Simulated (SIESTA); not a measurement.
# Energy of TiW along an even scaling of the cell

System: TiW (2 atoms in the cell).
Method: Kohn-Sham DFT of a periodic cell, LDA, PseudoDojo 0.4 standard, converted to PSML, no spin polarisation (SIESTA 5.4.2).

The 7 runs differ only in the geometry, by an even scaling of the cell at fixed fractional positions. The structure derives from a Materials Project entry.

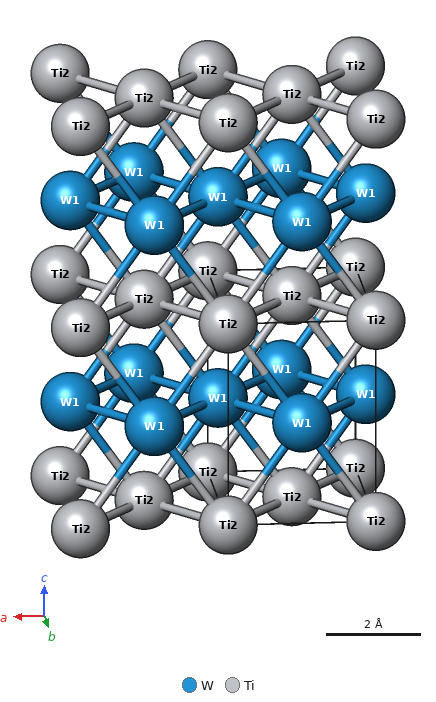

Figure 1. The structure of run 4 (ball-and-stick view of the cell 2 times as large as that of the calculation, set on its symmetry axes, repeated 2 × 1 × 2, seen at an oblique angle; atoms are numbered from 1 in the order of the input). An atom can appear more than once, as a periodic image.

## Input of run 4
```
SystemName                      TiW
SystemLabel                     TiW
NumberOfSpecies                 2
NumberOfAtoms                   2
%block ChemicalSpeciesLabel
  1  74 W
  2  22 Ti
%endblock ChemicalSpeciesLabel

LatticeConstant                 1.0 Ang
%block LatticeVectors
     1.5937252200    -2.2546343387     0.0000000000
     1.5937252200     2.2546343387     0.0000000000
     0.0000000000     0.0000000000     4.4681168022
%endblock LatticeVectors
AtomicCoordinatesFormat         Fractional
%block AtomicCoordinatesAndAtomicSpecies
     0.5000000000     0.5000000000     0.5000000000  1  W
     0.0000000000     0.0000000000     0.0000000000  2  Ti
%endblock AtomicCoordinatesAndAtomicSpecies

%block kgrid.MonkhorstPack
   10   0   0  0.0
    0  10   0  0.0
    0   0   6  0.0
%endblock kgrid.MonkhorstPack
XC.Functional                   LDA
XC.Authors                      PW92
PAO.BasisSize                   DZP
PAO.EnergyShift                 0.003 Ry
Mesh.Cutoff                     800 Ry
OccupationFunction              FD
ElectronicTemperature           0.05 eV
MaxSCFIterations                120
SCF.MustConverge                false
SCF.Mixer.Method                Pulay
SCF.Mixer.Weight                0.25
SCF.Mixer.History               8
SCF.DM.Tolerance                5.0e-05
SCF.H.Tolerance                 1.0e-03 eV
WriteForces                     true
Charge.Mulliken                 end
BandLinesScale                  ReciprocalLatticeVectors
%block BandLines
    1    0.000000   0.000000   0.000000  \Gamma
   11    0.374915   0.374915   0.000000  X
    6    0.000000   0.500000   0.000000  S
    5    0.000000   0.500000   0.500000  R
    6    0.374915   0.374915   0.500000  A
   11    0.000000   0.000000   0.500000  Z
    5    0.000000   0.000000   0.000000  \Gamma
   10   -0.500000   0.500000   0.000000  Y
    4   -0.374915   0.625085   0.000000  X1
    5   -0.374915   0.625085   0.500000  A1
    4   -0.500000   0.500000   0.500000  T
    5   -0.500000   0.500000   0.000000  Y
    1    0.000000   0.000000   0.500000  Z
   10   -0.500000   0.500000   0.500000  T
%endblock BandLines
%block PAO.Basis
  W 5
  n=5 0 2
    3.045 0.000
  n=6 0 2
    7.565 0.000
  n=5 1 2
    3.655 0.000
  n=6 1 1
    7.565
  n=5 2 2
    6.615 0.000
  Ti 5
  n=3 0 2
    3.157 0.000
  n=4 0 2
    8.686 0.000
  n=3 1 2
    3.575 0.000
  n=4 1 1
    8.686
  n=3 2 2
    6.229 0.000
%endblock PAO.Basis
```

Command:
```bash
siesta TiW.fdf > TiW.out 2>&1
```

Run 2 has the same physical settings and fractional positions; its lattice vectors (Å) are:
```
   1.572186   -2.224163    0.000000
   1.572186    2.224163    0.000000
   0.000000    0.000000    4.407729
```

## Results, with one run withheld

| run | volume per atom (Å³) | free energy per atom, from the lowest run given (meV) | pressure (GPa) |
| --- | --- | --- | --- |
| 1 | 15.092 | 0.00 | 4.10 |
| 2 | 15.413 | ? | ? |
| 3 | 15.734 | 2.66 | −5.10 |
| 4 | 16.055 | 16.98 | −9.10 |
| 5 | 16.376 | 38.87 | −12.69 |
| 6 | 16.697 | 67.64 | −15.94 |
| 7 | 17.018 | 102.63 | −18.92 |

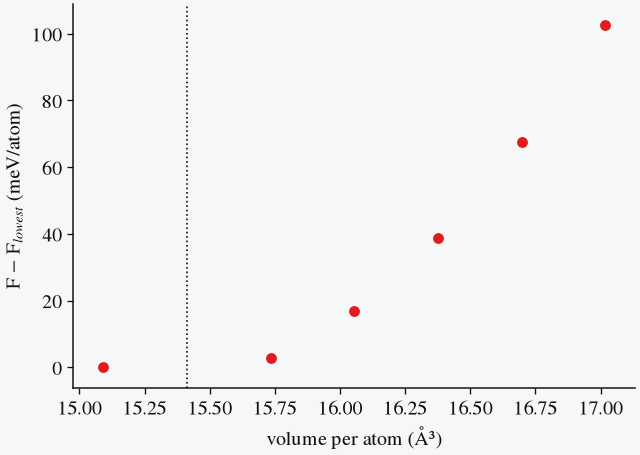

Figure 2. Free energy per atom of the runs given; the dotted line marks run 2.

Estimate the energy of run 2 from the others.

A cubic polynomial in V^(−2/3) (the Birch–Murnaghan form), fitted to the 6 runs given, misses them by under 0.01 meV per atom. With x = V^(−2/3) − 0.15657 Å⁻², it reads F = 22.146 − 9749.9 x + 9.3376e+05 x² − 7.1112e+05 x³ (meV per atom). At run 2 it gives −3.29 meV per atom, and the run itself gives −3.30. The slope of the fit gives a pressure −dF/dV of −0.74 GPa there, and the run prints −0.73 GPa. The fit has its minimum at 15.362 Å³ per atom, where V d²F/dV² gives 224 GPa. Cell shape and fractional positions are held, so this is the stiffness under even scaling; the relaxed bulk modulus wasn't computed.

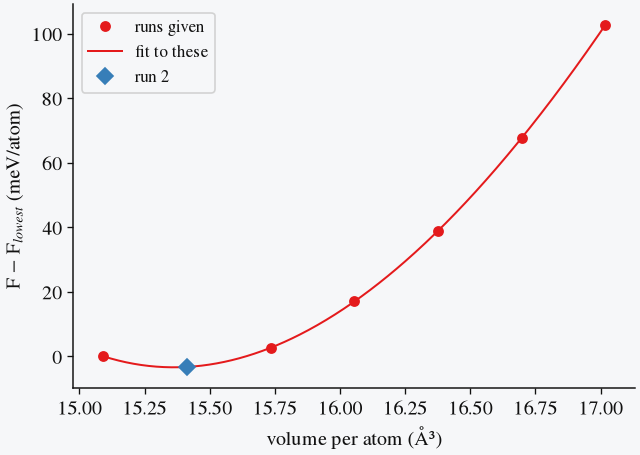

Figure 3. The fit and the withheld run.

## Some lines of the output (run 2)
```
[...]
outcell: Cell volume (Ang**3)        :     30.8259
stepf: Fermi-Dirac step function
siesta: Etot    =     -3675.890461
siesta: FreeEng =     -3675.909658
        iscf     Eharris(eV)        E_KS(eV)     FreeEng(eV)     dDmax    Ef(eV) dHmax(eV)
siesta: E_KS(eV) =            -3680.4395
siesta: E_KS - E_eggbox =     -3680.4395
siesta: Etot    =     -3680.439470
siesta: FreeEng =     -3680.462694
siesta:         Fermi =      -6.796640
siesta: Cell volume =         30.825868 Ang**3
    Orbital volume contribution        =           2.632691 eV
```

Notes: Points of doubt noted for this run: mulliken charges of long orbitals. Spin–orbit coupling is left out, which matters for W. With a small basis of atomic orbitals these values can differ much from converged plane-wave results.

Wall times with 2 atoms in the input: LDA single point (6 runs), 66 to 77 s each; LDA band structure, 72 s. They ran on one thread of Arm Neoverse V2. Launch command of the longest: `siesta < TiW.fdf > TiW.out 2>&1`. Each time covers all that its run computed. The hosts were shared with other jobs.
